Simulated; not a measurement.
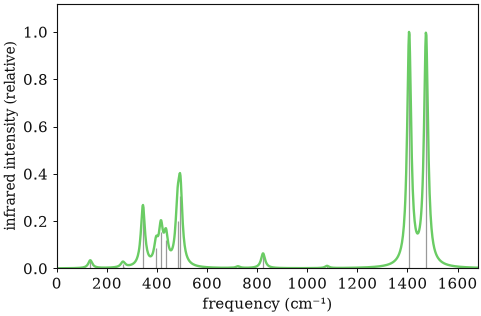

Figure. Infrared spectrum of the zone-centre phonons for Li₂CO₃, space group C2/c (No. 15). Lines are broadened by Lorentzians of 19 cm⁻¹ full width; the spectrum is scaled to its strongest line. These are zero-field (TO) frequencies; inactive modes don't show.

The strongest infrared line is at 1406.8 cm⁻¹, followed by 1474.2 (100 % of it), 493.3 (31 % of it) and 343.8 (26 % of it).

Computed with an electronic-structure code: infrared-active and silent optical phonons at the zone centre of an insulator with atoms at rest in the given cell, intensity summed over the level, zero macroscopic field, imaginary frequencies are negative; PAW. Level: PBEsol, no spin polarisation.

wave cutoff 420 eV; k mesh 6×6×4; occupations fixed; pressure 0 GPa.

Structure:
```xyz
12
Lattice="4.1645 -2.4903 0.0202 4.1645 2.4903 0.0202 -2.5660 0.0000 5.6049" Properties=species:S:1:pos:R:3 pbc="T T T"
Li    3.6604   -0.2567    4.7169
Li    0.8196   -0.2567    3.7308
Li    2.1026    0.2567    0.9284
Li    4.9434    0.2567    1.9145
C     3.5230   -2.1662    1.4214
C     2.2400    2.1662    4.2239
O     3.5230   -0.8894    1.4214
O     2.2400    0.8894    4.2239
O     0.4213   -0.3272    1.7626
O     6.6247   -0.3272    1.0803
O     5.3417    0.3272    3.8827
O    -0.8617    0.3272    4.5650
```

Input file:
```
crystal:
  lattice:
    - [4.164512927, -2.490259143, 0.0202309788]
    - [4.164512927, 2.490259143, 0.0202309788]
    - [-2.5659676861, 0.0, 5.6048694239]
  atoms:
    - { symbol: Li, position: [0.7487413899, 0.6456527192, 0.8365437793] }
    - { symbol: Li, position: [0.3543472808, 0.2512586101, 0.6634562207] }
    - { symbol: Li, position: [0.2512586101, 0.3543472808, 0.1634562207] }
    - { symbol: Li, position: [0.6456527192, 0.7487413899, 0.3365437793] }
    - { symbol: C, position: [0.9349292768, 0.0650707232, 0.25] }
    - { symbol: C, position: [0.0650707232, 0.9349292768, 0.75] }
    - { symbol: O, position: [0.6785739982, 0.3214260018, 0.25] }
    - { symbol: O, position: [0.3214260018, 0.6785739982, 0.75] }
    - { symbol: O, position: [0.2128439844, 0.0814341897, 0.3134122757] }
    - { symbol: O, position: [0.9185658103, 0.7871560156, 0.1865877243] }
    - { symbol: O, position: [0.7871560156, 0.9185658103, 0.6865877243] }
    - { symbol: O, position: [0.0814341897, 0.2128439844, 0.8134122757] }
basis:
  ecutwfc: 420
kpoints:
  mp_grid: { grid: [6, 6, 4] }
hamiltonian:
  xc: pbesol
scf:
  occupations: { method: fixed }
output:
  eigenvalues: true
phonons:
  method: dfpt
  dielectric: true
  rigid_motions: translations
```

Command:
```bash
dft run input.yaml --threads 4 --pin off --max-ram 12288MiB --backend cpu --events-out ev --progress --plain --runs-dir out
```

The PBEsol phonon run behind this took 3 min (wall time) on 4 threads of Arm Neoverse V1, with a peak memory of 1.6 GiB. The host was shared, so the time is rough. The program was a development build.
